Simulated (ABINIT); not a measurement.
# GaSe (P6_3/mmc) in ABINIT: reference runs

Reference runs on GaSe: the cell as given.

Everything below comes from runs of ABINIT 10.8.3 (patched build). Logs are shortened: lines on timing, memory, paths and dates and some standing lists are left out, and cuts for length are marked. The log counts tension as positive stress, the text compression.

**Experimental background.**

From “Growth and Liquid-Phase Exfoliation of GaSe1−xSx Crystals”, 2022, pmc:9605154, for a bulk crystal of GaSe: band gap 1.94 eV (optical).

The runs below are set against these values where they give the same quantity.

## Step 1: Starting point

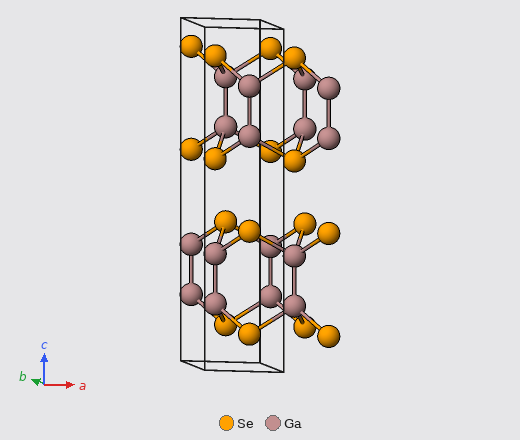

The structure, seen slightly off an axis (selenium orange, gallium pink).

## Step 2: Single point, PBE

File run.abi:

```
# Pseudopotentials
pp_dirpath "./"
pseudos "Se.GGA_PBE-JTH.xml, Ga.GGA_PBE-JTH.xml"

# Structure
acell 3.742 3.742 15.919 Angstrom
rprim
     1.0000000000     0.0000000000     0.0000000000
    -0.5000000000     0.8660254038     0.0000000000
     0.0000000000     0.0000000000     1.0000000000
ntypat 2
znucl 34 31
natom 8
typat 1 1 1 1 2 2 2 2
xcart
     1.8710000002     1.0802223536     6.3676000000
    -0.0000000002     2.1604447074    14.3271000000
     1.8710000002     1.0802223536     1.5919000000
    -0.0000000002     2.1604447074     9.5514000000
     1.8710000002     1.0802223536    13.1013370000
    -0.0000000002     2.1604447074     5.1418370000
     1.8710000002     1.0802223536    10.7771630000
    -0.0000000002     2.1604447074     2.8176630000 Angstrom

# Plane-wave basis
ecut 462.593566 eV
pawecutdg 34.0
pawxcdev 0

# k points
kptopt 1
ngkpt 8 8 2
nshiftk 1
shiftk 0.0 0.0 0.0

# Exchange and correlation
ixc 11

# Bands and occupations
nband 46
occopt 3
tsmear 0.05 eV

# SCF cycle
nstep 100
tolvrs 1.0e-9

# Output
iomode 3
prtwf 0
prtden 0
prteig 0
prtebands 0
enunit 2
```

Potentials or basis: JTH PAW PBE v2.0.

Started as:

```
$ abinit run.abi > log 2>&1
```

run.abo:

```text
.Version 10.8.3 of ABINIT
 Symmetries : space group P6_3/m m c (#194); Bravais hP (primitive hexag.)
================================================================================
 Values of the parameters that define the memory need of the present run
     intxc =       0    ionmov =       0      iscf =      17    lmnmax =      18
     lnmax =       6     mgfft =     120  mpssoang =       3    mqgrid =    7897
     natom =       8  nloc_mem =       2    nspden =       1   nspinor =       1
    nsppol =       1      nsym =      24    n1xccc =       1    ntypat =       2
    occopt =       3   xclevel =       2
       mpw =        4403          nfft =      108000          nkpt =          20
 PAW method is used; the additional fine FFT grid is defined by:
   mgfftf=       160    nfftf =    256000
================================================================================
================================================================================

--------------------------------------------------------------------------------
------------- Echo of variables that govern the present computation ------------
--------------------------------------------------------------------------------
 -outvars: echo values of preprocessed input variables --------
            acell      7.0713551631E+00  7.0713551631E+00  3.0082550198E+01 Bohr
              amu      7.89600000E+01  6.97230000E+01
             ecut      1.70000000E+01 Hartree
           enunit           2
              ixc          11
         kptrlatt        8    0    0      0    8    0      0    0    2
          kptrlen      5.65708413E+01
            natom           8
            nband          46
            ngfft          30      30     120
          ngfftdg          40      40     160
             nkpt          20
            nstep         100
             nsym          24
           ntypat           2
           occopt           3
        pawecutdg      3.40000000E+01 Hartree
         pawxcdev           0
           prtden           0
        prtebands           0
           prteig           0
            prtwf           0
            rprim      1.0000000000E+00  0.0000000000E+00  0.0000000000E+00
                      -5.0000000000E-01  8.6602540380E-01  0.0000000000E+00
                       0.0000000000E+00  0.0000000000E+00  1.0000000000E+00
          spgroup         194
           tolvrs      1.00000000E-09
           tsmear      1.83746611E-03 Hartree
            typat      1  1  1  1  2  2  2  2
           useylm           1
           xangst      1.8710000000E+00  1.0802223537E+00  6.3676000000E+00
                       4.3292090592E-16  2.1604447073E+00  1.4327100000E+01
                       1.8710000000E+00  1.0802223537E+00  1.5919000000E+00
                       4.3292090592E-16  2.1604447073E+00  9.5514000000E+00
                       1.8710000000E+00  1.0802223537E+00  1.3101337000E+01
                       4.3292090592E-16  2.1604447073E+00  5.1418370000E+00
                       1.8710000000E+00  1.0802223537E+00  1.0777163000E+01
                       4.3292090592E-16  2.1604447073E+00  2.8176630000E+00
            xcart      3.5356775816E+00  2.0413244035E+00  1.2033020079E+01
                       8.1810194636E-16  4.0826488070E+00  2.7074295178E+01
                       3.5356775816E+00  2.0413244035E+00  3.0082550198E+00
                       8.1810194636E-16  4.0826488070E+00  1.8049530119E+01
                       3.5356775816E+00  2.0413244035E+00  2.4757938813E+01
                       8.1810194636E-16  4.0826488070E+00  9.7166637141E+00
                       3.5356775816E+00  2.0413244035E+00  2.0365886484E+01
                       8.1810194636E-16  4.0826488070E+00  5.3246113851E+00
             xred      6.6666666667E-01  3.3333333333E-01  4.0000000000E-01
                       3.3333333333E-01  6.6666666666E-01  9.0000000000E-01
                       6.6666666667E-01  3.3333333333E-01  1.0000000000E-01
                       3.3333333333E-01  6.6666666666E-01  6.0000000000E-01
                       6.6666666667E-01  3.3333333333E-01  8.2300000000E-01
                       3.3333333333E-01  6.6666666666E-01  3.2300000000E-01
                       6.6666666667E-01  3.3333333333E-01  6.7700000000E-01
                       3.3333333333E-01  6.6666666666E-01  1.7700000000E-01
            znucl       34.00000   31.00000

================================================================================

 chkinp: Checking input parameters for consistency.

[... 175 lines left out ...]
    7     -0.00000000000000     0.00000000000000    -0.02404532353727
    8     -0.00000000000000    -0.00000000000000    -0.02404532353727
 frms,max,avg= 1.0007602E-02 2.4045324E-02   0.000E+00  0.000E+00  0.000E+00 h/b

 cartesian forces (eV/Angstrom) at end:
    1      0.00000000000000     0.00000000000000    -0.24518679142471
    2      0.00000000000000    -0.00000000000000    -0.24518679142471
    3     -0.00000000000000    -0.00000000000000     0.24518679142471
    4      0.00000000000000     0.00000000000000     0.24518679142471
    5      0.00000000000000     0.00000000000000     1.23646025026224
    6     -0.00000000000000    -0.00000000000000     1.23646025026224
    7     -0.00000000000000     0.00000000000000    -1.23646025026224
    8     -0.00000000000000    -0.00000000000000    -1.23646025026224
 frms,max,avg= 5.1461159E-01 1.2364603E+00   0.000E+00  0.000E+00  0.000E+00 e/A
 length scales=  7.071355163147  7.071355163147 30.082550198326 bohr
              =  3.742000000000  3.742000000000 15.919000000000 angstroms
 Fermi (or HOMO) energy (hartree) =   0.09588   Average Vxc (hartree)=  -0.33322
 Eigenvalues (hartree) for nkpt=  20  k points:
 kpt#   1, nband= 46, wtk=  0.00781, kpt=  0.0000  0.0000  0.0000 (reduced coord)
  -0.48339   -0.48339   -0.47664   -0.47664   -0.47663   -0.47663   -0.47367   -0.47367
  -0.47367   -0.47367   -0.47264   -0.47264   -0.47264   -0.47264   -0.46635   -0.46635
  -0.46634   -0.46634   -0.46518   -0.46489   -0.44427   -0.43653   -0.43571   -0.42723
  -0.19404   -0.18005   -0.09669   -0.05528    0.01356    0.03076    0.03076    0.03564
   0.03564    0.03596    0.03596    0.04114    0.04114    0.07457    0.11919    0.15652
   0.16671    0.16972    0.22181    0.22181    0.22470    0.22470
      occupation numbers for kpt#   1
   2.00000    2.00000    2.00000    2.00000    2.00000    2.00000    2.00000    2.00000
   2.00000    2.00000    2.00000    2.00000    2.00000    2.00000    2.00000    2.00000
   2.00000    2.00000    2.00000    2.00000    2.00000    2.00000    2.00000    2.00000
   2.00000    2.00000    2.00000    2.00000    2.00000    2.00000    2.00000    2.00000
   2.00000    2.00000    2.00000    2.00000    2.00000    1.99998    0.00001    0.00000
   0.00000    0.00000    0.00000    0.00000    0.00000    0.00000
 prteigrs : prtvol=0 or 1, do not print more k-points.

 Fermi (or HOMO) energy (eV) =   2.60897   Average Vxc (eV)=  -9.06736
 Eigenvalues (   eV  ) for nkpt=  20  k points:
 kpt#   1, nband= 46, wtk=  0.00781, kpt=  0.0000  0.0000  0.0000 (reduced coord)
 -13.15376  -13.15370  -12.96995  -12.96995  -12.96989  -12.96989  -12.88926  -12.88926
 -12.88924  -12.88924  -12.86114  -12.86114  -12.86112  -12.86112  -12.69003  -12.69003
 -12.68989  -12.68989  -12.65808  -12.65020  -12.08919  -11.87845  -11.85624  -11.62548
  -5.28016   -4.89945   -2.63098   -1.50430    0.36902    0.83703    0.83703    0.96978
   0.96978    0.97853    0.97853    1.11959    1.11959    2.02925    3.24331    4.25900
   4.53646    4.61833    6.03575    6.03575    6.11429    6.11429
 prteigrs : prtvol=0 or 1, do not print more k-points.

--- !EnergyTerms
iteration_state     : {dtset: 1, }
comment             : Components of total free energy in Hartree
kinetic             :  3.32893335097219E+01
hartree             :  1.38603103905140E+02
xc                  : -3.17361942591242E+01
Ewald energy        : -1.73602779417973E+02
psp_core            :  1.27909861128135E+01
local_psp           : -3.47309230516135E+02
PAW spherical_terms :  1.31787003138057E+01
internal            : -3.54786080351751E+02
'-kT*entropy'       : -9.04162052303135E-09
total_energy        : -3.54786080360793E+02
total_energy_eV     : -9.65422106739520E+03
...

--- !EnergyTermsDC
iteration_state     : {dtset: 1, }
comment             : '"Double-counting" decomposition of free energy'
band_energy         : -2.37533564152717E+01
Ewald energy        : -1.73602779417973E+02
psp_core            :  1.27909861128135E+01
xc_dc               : -1.47818588645468E+02
PAW spherical_terms : -2.24023491680511E+01
internal            : -3.54786087533950E+02
'-kT*entropy'       : -9.04162052303135E-09
total_energy_dc     : -3.54786087542992E+02
total_energy_dc_eV  : -9.65422126283278E+03
...

--- !EnergyTermsWithPAWCore
iteration_state     : {dtset: 1, }
comment             : 'Components of total free energy, including PAW core contributions'
Total energy        : -1.74967061146693E+04
Total energy DC     : -1.74967061218515E+04
Total energy (eV)   : -4.76109628118684E+05
Total energy DC (eV): -4.76109628314122E+05
...

 Cartesian components of stress tensor (hartree/bohr^3)
  sigma(1 1)= -6.73512977E-05  sigma(3 2)=  0.00000000E+00
  sigma(2 2)= -6.73512981E-05  sigma(3 1)=  0.00000000E+00
  sigma(3 3)= -1.65500725E-04  sigma(2 1)=  0.00000000E+00

-Cartesian components of stress tensor (GPa)         [Pressure=  2.9441E+00 GPa]
- sigma(1 1)= -1.98154359E+00  sigma(3 2)=  0.00000000E+00
- sigma(2 2)= -1.98154360E+00  sigma(3 1)=  0.00000000E+00
- sigma(3 3)= -4.86919944E+00  sigma(2 1)=  0.00000000E+00

== END DATASET(S) ==============================================================
================================================================================

 -outvars: echo values of variables after computation  --------
            acell      7.0713551631E+00  7.0713551631E+00  3.0082550198E+01 Bohr
           etotal     -3.5478608754E+02
            fcart      1.4279327447E-28  3.8472809878E-29 -4.7681239455E-03
                       6.6636861419E-29 -5.4961156968E-30 -4.7681239455E-03
                      -1.6183237773E-28 -1.3740289242E-28  4.7681239455E-03
                       1.4279327447E-28  3.8472809878E-29  4.7681239455E-03
                       2.9510610057E-28  1.2641066103E-28  2.4045323537E-02
                      -9.5195516313E-30 -4.9465041271E-29  2.4045323537E-02
                      -1.6183237773E-28  2.1434851218E-28 -2.4045323537E-02
                      -3.1414520383E-28 -2.2534074357E-28 -2.4045323537E-02
            rprim      1.0000000000E+00  0.0000000000E+00  0.0000000000E+00
                      -5.0000000000E-01  8.6602540380E-01  0.0000000000E+00
                       0.0000000000E+00  0.0000000000E+00  1.0000000000E+00
           strten     -6.7351297707E-05 -6.7351298058E-05 -1.6550072499E-04
                       0.0000000000E+00  0.0000000000E+00  0.0000000000E+00
           xangst      1.8710000000E+00  1.0802223537E+00  6.3676000000E+00
                       4.3292090592E-16  2.1604447073E+00  1.4327100000E+01
                       1.8710000000E+00  1.0802223537E+00  1.5919000000E+00
                       4.3292090592E-16  2.1604447073E+00  9.5514000000E+00
                       1.8710000000E+00  1.0802223537E+00  1.3101337000E+01
                       4.3292090592E-16  2.1604447073E+00  5.1418370000E+00
                       1.8710000000E+00  1.0802223537E+00  1.0777163000E+01
                       4.3292090592E-16  2.1604447073E+00  2.8176630000E+00
             xred      6.6666666667E-01  3.3333333333E-01  4.0000000000E-01
                       3.3333333333E-01  6.6666666666E-01  9.0000000000E-01
                       6.6666666667E-01  3.3333333333E-01  1.0000000000E-01
                       3.3333333333E-01  6.6666666666E-01  6.0000000000E-01
                       6.6666666667E-01  3.3333333333E-01  8.2300000000E-01
                       3.3333333333E-01  6.6666666666E-01  3.2300000000E-01
                       6.6666666667E-01  3.3333333333E-01  6.7700000000E-01
                       3.3333333333E-01  6.6666666666E-01  1.7700000000E-01
 Calculation completed.
```

It took 1.8 min on 1 thread of AMD EPYC 9R45 (Zen 5), shared host; peak memory 0.27 GiB.

Results:

- Free energy: -9654.2213 eV
- Pressure: 2.9 GPa
- Largest force: 1.236 eV/Å
- Band gap on the k mesh: 1.21 eV, direct
- Valence electrons inside the program's atomic spheres: Se 3.95; Ga 11.05

Forces in eV/Å, atoms in the order of the input:
```
Se   0.000  0.000 -0.245
Se   0.000  0.000 -0.245
Se   0.000  0.000  0.245
Se   0.000  0.000  0.245
Ga   0.000  0.000  1.236
Ga   0.000  0.000  1.236
Ga   0.000  0.000 -1.236
Ga   0.000  0.000 -1.236
```

Stress tensor (GPa, compression positive):
```
1.98 0.00 0.00
0.00 1.98 0.00
0.00 0.00 4.87
```

Caveat: this functional lacks dispersion, which binds the layers, so pressure and spacing across them come out too large.

## Step 3: Against experiment

Step 2. Against the measured gap of GaSe, 1.94 eV (optical; “Growth and Liquid-Phase Exfoliation of GaSe1−xSx Crystals”, 2022, pmc:9605154), the calculated 1.21 eV is off by -0.73 eV. Spin-orbit coupling on Ga, Se is left out. The value is that of PBE on a finite k mesh, which can miss the band edges, without temperature or zero-point motion. Semilocal functionals fall short of measured gaps as a rule.
